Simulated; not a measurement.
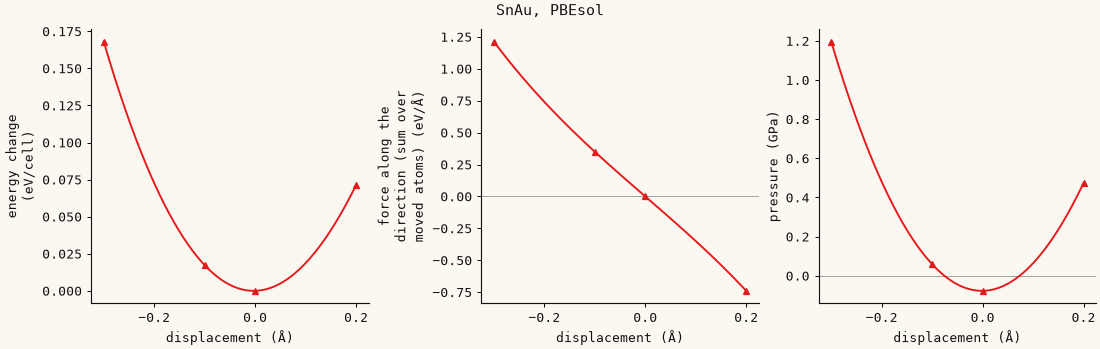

The picture above shows the energy change, force along the direction (sum over moved atoms) and pressure against displacement for SnAu, space group P6_3/mmc (No. 194).

Structure:
```
CELL_PARAMETERS angstrom
4.33512 0.00000 0.00000
-2.16756 3.75433 0.00000
0.00000 0.00000 5.55288
ATOMIC_POSITIONS crystal
Sn 0.33333 0.66667 0.25000
Sn 0.66667 0.33333 0.75000
Au 0.00000 0.00000 0.00000
Au 0.00000 0.00000 0.50000
```

How it was computed, with an electronic-structure code: one atom of a crystal moved along a line, all else fixed, by plane-wave density functional theory with PAW datasets, free energies less that of the undisturbed cell, pressure positive in compression; scalar-relativistic. Level: PBEsol, no spin polarisation.

- wave cutoff: 420 eV
- k mesh: 12×12×10
- occupations: Gaussian
- smearing width: 0.15 eV
- k shift: (0, 0, 0) (mesh steps)
- start: relaxed
- moved atom: 3
- direction: (−0.5, −0.866, 0) (Cartesian unit vector)

### Is the given structure stable along this path?

Yes: the energy rises on both sides of the starting structure, which is therefore a minimum along this path.

### What does the force along the direction (sum over moved atoms) do across the range?

It falls from 1.21 eV/Å at displacement −0.3 Å to −0.74 eV/Å at 0.2 Å, and changes sign near 0.0 Å.

Timing: 4 of the runs behind this (PBEsol single point; inputs of 4 atoms) took 21 to 98 s of wall time each, on one thread of Arm Neoverse V2. Launch command: `dft run input.yaml --threads 1 --pin off --max-ram 2560MiB --backend cpu --events-out ev --progress --plain --runs-dir out`. The hosts were shared, and the program was a development build.
